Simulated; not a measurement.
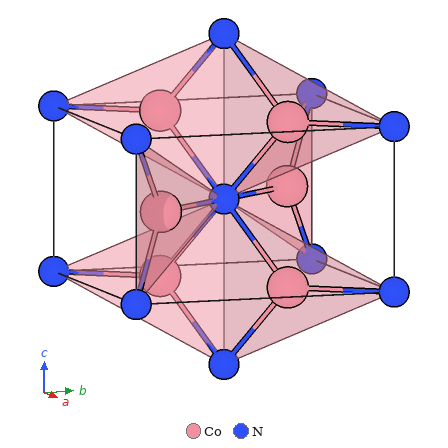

System: Co₂N, space group Pnnm (No. 58). The picture shows the conventional cell.

The given structure:
```
CELL_PARAMETERS angstrom
4.18505 0.00000 0.00000
0.00000 4.54707 0.00000
0.00000 0.00000 2.78112
ATOMIC_POSITIONS crystal
Co 0.73690 0.67171 0.00000
Co 0.23690 0.82829 0.50000
Co 0.26310 0.32829 0.00000
Co 0.76310 0.17171 0.50000
N 0.00000 0.00000 0.00000
N 0.50000 0.50000 0.50000
```

How it was computed, with an electronic-structure code: plane-wave density functional theory, PAW datasets, Gaussian smearing 0.05 eV: equation of state, the given zero-pressure cell scaled in volume with shape and atoms relaxed (as far as symmetry leaves them free). Level: r2SCAN with rVV10, collinear spin.

| setting | value |
| --- | --- |
| exact exchange fraction | 0 |
| fraction rule | fixed |
| exchange screening | 0 1/Å |
| wave cutoff | 500 eV |
| k mesh | 6×6×8 |

V(given) is 8.82 Å³/atom.

Describe the result: the energy above the given cell and pressure against V/V(given). The V/V(given) takes the values 0.96, 0.98, 1.00, 1.02, 1.04.

The energy above the given cell is 13.30 meV/atom at V/V(given) 0.96 and 9.66 meV/atom at 1.04; the lowest computed point is at V/V(given) 1.00 (0.00 meV/atom), and no other minimum shows among the points. The pressure falls from 12.62 GPa at V/V(given) 0.96 to −8.95 GPa at 1.04, and changes sign near 1.00. The bulk modulus is 259 GPa. The bulk modulus pressure slope is 6.14. The gap on the k mesh is 0 eV.

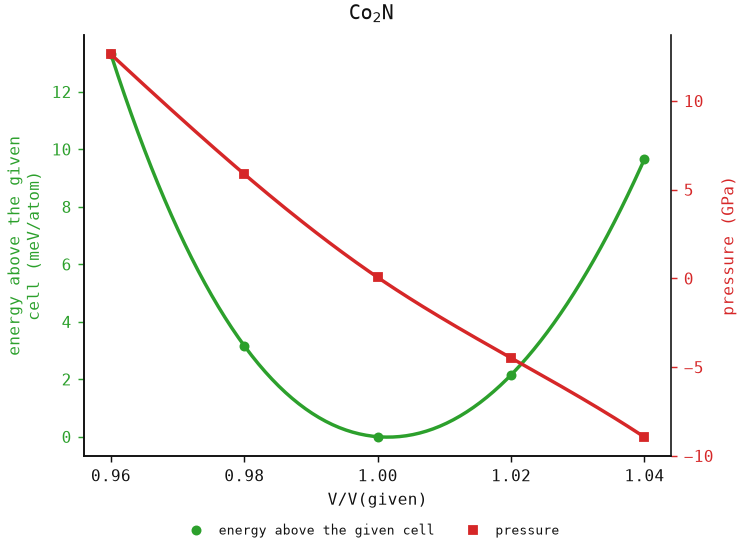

Run times: 5 of the runs behind this (inputs of 6 atoms) took 30 to 60 s of wall time each (median 45 s), on 4 threads of Intel Xeon 6975P-C (Granite Rapids). Launch command: `dft run input.yaml --threads 4 --pin off --max-ram 8192MiB --backend cpu --events-out ev --progress --plain --runs-dir out`. The hosts were shared with other jobs. The program was a development build.
